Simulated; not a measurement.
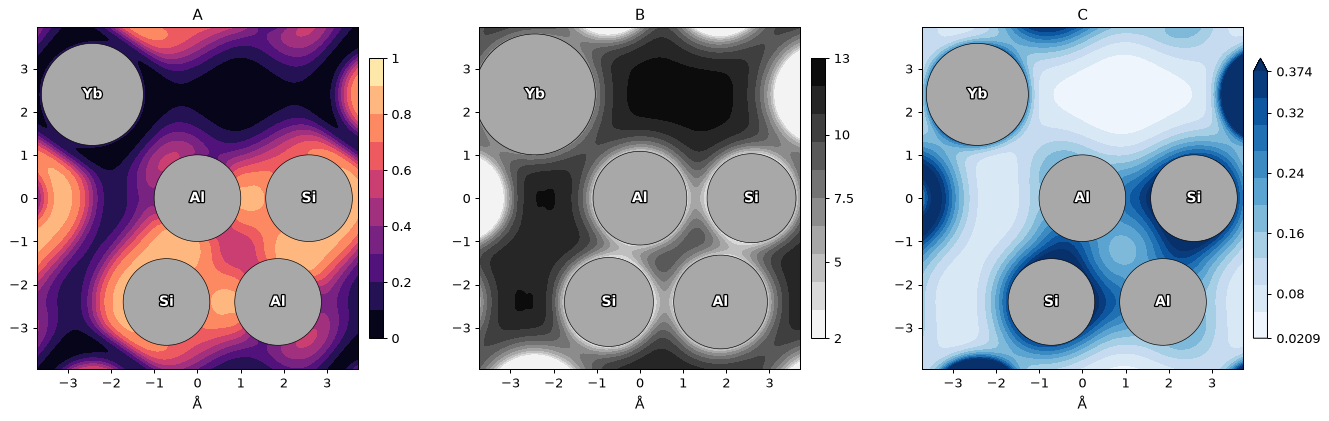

YbAl₂Si₂: 3 fields on the (110) plane of the conventional cell, with unlabelled colour scales. Grey discs cover the atomic cores.

Space group P-3m1; a structure from a database of computed crystals, not necessarily the ambient phase; computed without spin polarisation; no Hubbard U on the f states and no spin–orbit coupling.

Theory: DFT PBE, scalar-relativistic, plane waves, PAW.

### The panels show electron localisation function, electrostatic potential energy of an electron and valence pseudo-density in some order. Assign them.

Panel A: electron localisation function. Panel B: electrostatic potential energy of an electron (low next to the atoms, rising into the space between them). Panel C: valence pseudo-density. From the grid: Al–Si (2.51 Å): ρ at the midpoint is about 0.37 e/Å³; the ELF peaks at about 0.90 between the atoms. Al–Si (2.58 Å): ρ is about 0.33 e/Å³ halfway; the ELF peaks at about 0.85 between the atoms.

Run time: the PBE cell relaxation behind this (5 atoms in its input) took 4.7 s on 8 threads of Intel Xeon 6975P-C (Granite Rapids), with a peak memory of 0.65 GiB. The host was shared, so the time is rough. The program was a development build.
